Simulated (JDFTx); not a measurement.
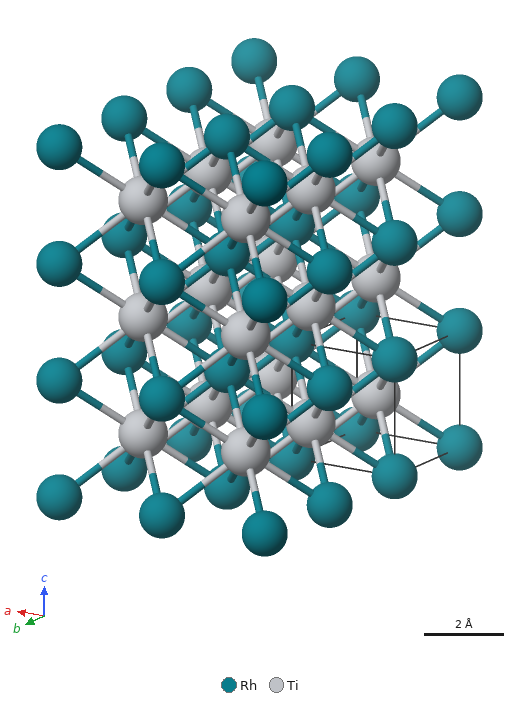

Figure 1. The input geometry (ball-and-stick view of the cell of the calculation, repeated 2 × 3 × 3, seen at an oblique angle). An atom can appear more than once, as a periodic image. Near neighbours in the periodic cell (some may lie outside the picture): Rh has 8 Ti at 2.70 Å; Ti has 8 Rh at 2.70 Å.

**Geometry relaxation of TiRh (part 1 of 2)**

- system: TiRh (Pm-3m, 2 atoms in the cell)
- method: Kohn-Sham DFT of a periodic cell, TPSS, SG15-PBE-1.2, no spin polarisation (JDFTx 1.7.0 (patched build))

The structure derives from a Materials Project entry.

The program's output
```
*************** JDFTx 1.7.0 (patched build) ***************

Input parsed successfully to the following command list (including defaults):
[... the input with its defaults ...]

---------- Setting up symmetries ----------

Found 48 point-group symmetries of the bravais lattice
Found 48 space-group symmetries with basis
Applied RMS atom displacement 4.33016e-11 bohrs to make symmetries exact.

---------- Initializing the Grid ----------
R =
[      5.88688            0            0  ]
[            0      5.88688            0  ]
[            0            0      5.88688  ]
unit cell volume = 204.012
G =
[    1.06732          0          0  ]
[          0    1.06732          0  ]
[          0          0    1.06732  ]
Minimum fftbox size, Smin = [  48  48  48  ]
Chosen fftbox size, S = [  48  48  48  ]

---------- Initializing tighter grid for wavefunction operations ----------
R =
[      5.88688            0            0  ]
[            0      5.88688            0  ]
[            0            0      5.88688  ]
unit cell volume = 204.012
G =
[    1.06732          0          0  ]
[          0    1.06732          0  ]
[          0          0    1.06732  ]
Minimum fftbox size, Smin = [  36  36  36  ]
Chosen fftbox size, S = [  36  36  36  ]

---------- Exchange Correlation functional ----------
Initalized TPSS mGGA exchange.
Initalized TPSS mGGA correlation.

---------- Setting up pseudopotentials ----------
Width of ionic core gaussian charges (only for fluid interactions / plotting) set to 0

Reading pseudopotential file 'pseudo/Rh.upf':
  'Rh' pseudopotential, 'PBE' functional
  Generated using ONCVPSP code by D. R. Hamann
  17 valence electrons, 0 orbitals, 6 projectors, 602 radial grid points, with lMax = 2
  Core radius for overlap checks: 2.30 bohrs.

Reading pseudopotential file 'pseudo/Ti.upf':
  'Ti' pseudopotential, 'PBE' functional
  Generated using ONCVPSP code by D. R. Hamann
  12 valence electrons, 0 orbitals, 6 projectors, 602 radial grid points, with lMax = 2
  Core radius for overlap checks: 2.07 bohrs.

Initialized 2 species with 2 total atoms.

Folded 1 k-points by 3x3x3 to 27 k-points.

---------- Setting up k-points, bands, fillings ----------
Reduced to 4 k-points under symmetry.
Computing the number of bands and number of electrons
Calculating initial fillings.
nElectrons:  29.000000   nBands: 21   nStates: 4

----- Setting up reduced wavefunction bases (one per k-point) -----
average nbasis = 2467.963 , ideal nbasis = 2465.127

---------- Setting up ewald sum ----------
Optimum gaussian width for ewald sums = 2.092298 bohr.
Real space sum over 1331 unit cells with max indices [  5  5  5  ]
Reciprocal space sum over 2197 terms with max indices [  6  6  6  ]

---------- Allocating electronic variables ----------
Initializing wave functions:  (No orbitals for LCAO)  bandwidth-limited random numbers

--------- Lattice Minimization ---------

Setting the auxilliary hamiltonian equal to the subspace hamiltonian.

-------- Electronic minimization -----------
Will mix electronic and kinetic density at each iteration.
	FillingsUpdate:  mu: +1.519508913  nElectrons: 29.000000
	FillingsUpdate:  mu: +0.070596703  nElectrons: 29.000000
SCF: Cycle:  0   F: -157.047521678405445   dF: -4.296e+01   |Residual|: 1.346e+01   |deigs|: 2.417e+00
	FillingsUpdate:  mu: +0.001676323  nElectrons: 29.000000
SCF: Cycle:  1   F: -158.114951369669711   dF: -1.067e+00   |Residual|: 1.236e+01   |deigs|: 9.397e-01
	FillingsUpdate:  mu: +0.943716365  nElectrons: 29.000000
SCF: Cycle:  2   F: -160.265906781498472   dF: -2.151e+00   |Residual|: 7.919e+00   |deigs|: 1.440e+00
	FillingsUpdate:  mu: +0.610860248  nElectrons: 29.000000
SCF: Cycle:  3   F: -162.541137509892764   dF: -2.275e+00   |Residual|: 5.497e+00   |deigs|: 8.536e-01
	FillingsUpdate:  mu: +0.815863616  nElectrons: 29.000000
SCF: Cycle:  4   F: -165.711266651244500   dF: -3.170e+00   |Residual|: 4.105e+00   |deigs|: 6.548e-01
	FillingsUpdate:  mu: +0.765660628  nElectrons: 29.000000
SCF: Cycle:  5   F: -165.998349425535224   dF: -2.871e-01   |Residual|: 2.918e+00   |deigs|: 8.388e-02
	FillingsUpdate:  mu: +0.711692066  nElectrons: 29.000000
SCF: Cycle:  6   F: -164.971098907238854   dF: +1.027e+00   |Residual|: 2.556e+00   |deigs|: 7.479e-02
	FillingsUpdate:  mu: +0.689998420  nElectrons: 29.000000
SCF: Cycle:  7   F: -165.994864495985411   dF: -1.024e+00   |Residual|: 9.529e-01   |deigs|: 1.112e-01
	FillingsUpdate:  mu: +0.705572090  nElectrons: 29.000000
SCF: Cycle:  8   F: -166.181680061606585   dF: -1.868e-01   |Residual|: 3.987e-01   |deigs|: 3.520e-02
	FillingsUpdate:  mu: +0.699018953  nElectrons: 29.000000
SCF: Cycle:  9   F: -166.174910883055475   dF: +6.769e-03   |Residual|: 5.178e-01   |deigs|: 2.912e-02
	FillingsUpdate:  mu: +0.706465763  nElectrons: 29.000000
SCF: Cycle: 10   F: -166.208673050456582   dF: -3.376e-02   |Residual|: 3.817e-01   |deigs|: 9.567e-03
	FillingsUpdate:  mu: +0.703212652  nElectrons: 29.000000
SCF: Cycle: 11   F: -166.239169774640544   dF: -3.050e-02   |Residual|: 3.656e-02   |deigs|: 1.070e-02
	FillingsUpdate:  mu: +0.702726902  nElectrons: 29.000000
SCF: Cycle: 12   F: -166.236614993163926   dF: +2.555e-03   |Residual|: 1.053e-01   |deigs|: 2.509e-03
	FillingsUpdate:  mu: +0.701881572  nElectrons: 29.000000
SCF: Cycle: 13   F: -166.239218037111755   dF: -2.603e-03   |Residual|: 1.412e-02   |deigs|: 2.853e-03
	FillingsUpdate:  mu: +0.702060308  nElectrons: 29.000000
SCF: Cycle: 14   F: -166.239246865039519   dF: -2.883e-05   |Residual|: 5.813e-03   |deigs|: 2.889e-04
	FillingsUpdate:  mu: +0.702186678  nElectrons: 29.000000
SCF: Cycle: 15   F: -166.239252230778874   dF: -5.366e-06   |Residual|: 1.815e-03   |deigs|: 1.804e-04
	FillingsUpdate:  mu: +0.702266390  nElectrons: 29.000000
SCF: Cycle: 16   F: -166.239250522522838   dF: +1.708e-06   |Residual|: 3.295e-03   |deigs|: 1.198e-04
	FillingsUpdate:  mu: +0.702254192  nElectrons: 29.000000
SCF: Cycle: 17   F: -166.239252061323867   dF: -1.539e-06   |Residual|: 1.583e-03   |deigs|: 4.878e-05
	FillingsUpdate:  mu: +0.702250644  nElectrons: 29.000000
SCF: Cycle: 18   F: -166.239252576135527   dF: -5.148e-07   |Residual|: 2.226e-04   |deigs|: 4.357e-05
	FillingsUpdate:  mu: +0.702256717  nElectrons: 29.000000
SCF: Cycle: 19   F: -166.239252581869920   dF: -5.734e-09   |Residual|: 4.909e-05   |deigs|: 8.709e-06
	FillingsUpdate:  mu: +0.702254865  nElectrons: 29.000000
SCF: Cycle: 20   F: -166.239252584154315   dF: -2.284e-09   |Residual|: 4.773e-05   |deigs|: 2.281e-06
	FillingsUpdate:  mu: +0.702253571  nElectrons: 29.000000
SCF: Cycle: 21   F: -166.239252584485712   dF: -3.314e-10   |Residual|: 3.030e-05   |deigs|: 1.777e-06
	FillingsUpdate:  mu: +0.702253075  nElectrons: 29.000000
SCF: Cycle: 22   F: -166.239252584530988   dF: -4.528e-11   |Residual|: 9.184e-06   |deigs|: 7.420e-07
SCF: Converged (|Delta E|<1.000000e-09 for 2 iters).

Setting wave functions to eigenvectors of Hamiltonian
# Lattice vectors:
R =
[      5.88688            0            0  ]
[            0      5.88688            0  ]
[            0            0      5.88688  ]
unit cell volume = 204.012

# Strain tensor in Cartesian coordinates:
[            0            0            0  ]
[            0            0            0  ]
[            0            0            0  ]

# Stress tensor in Cartesian coordinates [Eh/a0^3]:
[  0.000216232            0            0  ]
[            0  0.000216232            0  ]
[            0            0  0.000216232  ]

# Ionic positions in cartesian coordinates:
ion Rh  -0.000000000025000  -0.000000000025000  -0.000000000025000 1
ion Ti   2.943439301425000   2.943439301425000   2.943439301425000 1

# Forces in Cartesian coordinates:
force Rh  -0.000000000000000  -0.000000000000000  -0.000000000000000 1
force Ti  -0.000000000000000  -0.000000000000000  -0.000000000000000 1

# Energy components:
   Eewald =     -132.1362125269702403
       EH =       30.3108918516154411
     Eloc =      -97.5617251668516445
      Enl =       -5.2904868804716330
      Exc =      -18.0717378917547720
       KE =       56.5122276097901164
-------------------------------------
     Etot =     -166.2370430046427145
       TS =        0.0022095798882697
-------------------------------------
        F =     -166.2392525845309876

LatticeMinimize: Iter:   0  F: -166.239252584530988  |grad|_K:  1.298e-02

-------- Electronic minimization -----------
Will mix electronic and kinetic density at each iteration.
	FillingsUpdate:  mu: +0.702253075  nElectrons: 29.000000
	FillingsUpdate:  mu: +0.707715407  nElectrons: 29.000000
SCF: Cycle:  0   F: -166.238347075726153   dF: +7.230e-04   |Residual|: 1.032e-01   |deigs|: 1.794e-05
	FillingsUpdate:  mu: +0.706152283  nElectrons: 29.000000
SCF: Cycle:  1   F: -166.236782570750933   dF: +1.565e-03   |Residual|: 1.074e-01   |deigs|: 5.646e-03
	FillingsUpdate:  mu: +0.705558722  nElectrons: 29.000000
SCF: Cycle:  2   F: -166.239205840951797   dF: -2.423e-03   |Residual|: 3.442e-02   |deigs|: 3.955e-03
	FillingsUpdate:  mu: +0.705416207  nElectrons: 29.000000
SCF: Cycle:  3   F: -166.239408837479743   dF: -2.030e-04   |Residual|: 5.594e-03   |deigs|: 8.750e-04
	FillingsUpdate:  mu: +0.705467297  nElectrons: 29.000000
SCF: Cycle:  4   F: -166.239409816160673   dF: -9.787e-07   |Residual|: 3.460e-03   |deigs|: 6.029e-05
	FillingsUpdate:  mu: +0.705494040  nElectrons: 29.000000
SCF: Cycle:  5   F: -166.239411568732351   dF: -1.753e-06   |Residual|: 1.323e-03   |deigs|: 5.904e-05
	FillingsUpdate:  mu: +0.705534532  nElectrons: 29.000000
SCF: Cycle:  6   F: -166.239411700794250   dF: -1.321e-07   |Residual|: 7.173e-04   |deigs|: 5.416e-05
	FillingsUpdate:  mu: +0.705524555  nElectrons: 29.000000
SCF: Cycle:  7   F: -166.239411765449489   dF: -6.466e-08   |Residual|: 1.289e-04   |deigs|: 2.083e-05
	FillingsUpdate:  mu: +0.705517683  nElectrons: 29.000000
SCF: Cycle:  8   F: -166.239411767955914   dF: -2.506e-09   |Residual|: 1.138e-04   |deigs|: 1.003e-05
	FillingsUpdate:  mu: +0.705520681  nElectrons: 29.000000
SCF: Cycle:  9   F: -166.239411768604526   dF: -6.486e-10   |Residual|: 3.519e-05   |deigs|: 4.664e-06
	FillingsUpdate:  mu: +0.705520676  nElectrons: 29.000000
SCF: Cycle: 10   F: -166.239411768879961   dF: -2.754e-10   |Residual|: 2.075e-05   |deigs|: 4.462e-07
SCF: Converged (|Delta E|<1.000000e-09 for 2 iters).

Setting wave functions to eigenvectors of Hamiltonian
# Lattice vectors:
R =
[      5.87938            0            0  ]
[            0      5.87938            0  ]
[            0            0      5.87938  ]
unit cell volume = 203.234

# Strain tensor in Cartesian coordinates:
[  -0.00127293            0            0  ]
[            0  -0.00127293            0  ]
[            0            0  -0.00127293  ]

# Stress tensor in Cartesian coordinates [Eh/a0^3]:
[  0.000193046            0            0  ]
[            0  0.000193046            0  ]
[            0            0  0.000193046  ]

# Ionic positions in cartesian coordinates:
ion Rh  -0.000000000024968  -0.000000000024968  -0.000000000024968 1
ion Ti   2.939692499172617   2.939692499172617   2.939692499172617 1

# Forces in Cartesian coordinates:
force Rh  -0.000000000000000   0.000000000000000  -0.000000000000000 1
force Ti   0.000000000000000   0.000000000000000  -0.000000000000000 1

# Energy components:
   Eewald =     -132.3046275087612855
       EH =       30.2284465013587393
     Eloc =      -97.3160443512495590
      Enl =       -5.2898593833241216
      Exc =      -18.0751335475516299
       KE =       56.5200151669759236
-------------------------------------
     Etot =     -166.2372031225519038
       TS =        0.0022086463280464
-------------------------------------
        F =     -166.2394117688799611

LatticeMinimize: Iter:   1  F: -166.239411768879961  |grad|_K:  1.154e-02  alpha:  1.000e+00  linmin: -1.000e+00
```

The command was `jdftx -c 1 -i TiRh.in -o TiRh.out`.
